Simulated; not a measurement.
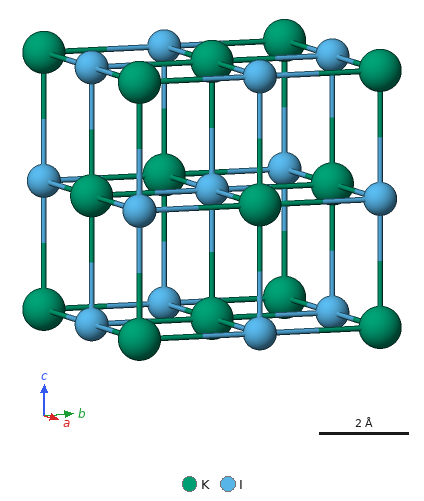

Normal modes of a crystal of KI relaxed at 30 GPa, space group Fm-3m (No. 225), at the zone centre. The picture is a ball-and-stick view of the conventional cell (4 times the calculation's cell), seen slightly off an axis. Lengths and directions refer to the drawn axes.

Theory: DFT PBE, scalar-relativistic, plane waves, PAW. (plane-wave cutoff 420 eV; k-point mesh 8 × 8 × 8; occupations fixed; target pressure 30 GPa; no spin polarisation)

Frequencies are those without the non-analytic (LO–TO) term.

> List the optical modes.

The calculation's cell holds 2 atoms, so there are 3 optical modes, in 1 level. The optical modes span T₁u. No level is unstable.

| level | symmetry | frequency (cm⁻¹) | activity |
| --- | --- | --- | --- |
| 1 | T₁u | 266 | infrared-active |

The displacement patterns (one member of each degenerate set):

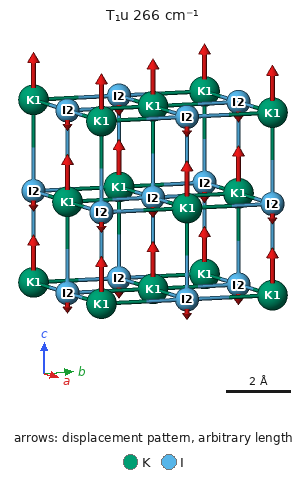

Cost: the PBE phonon run behind this took 97 s (wall time) on one thread of Arm Neoverse N1, with a peak memory of 0.53 GiB. The command was `dft run input.yaml --threads 1 --pin off --max-ram 1228MiB --backend cpu --events-out ev --progress --plain --runs-dir out`. The host was shared, and the program was a development build.
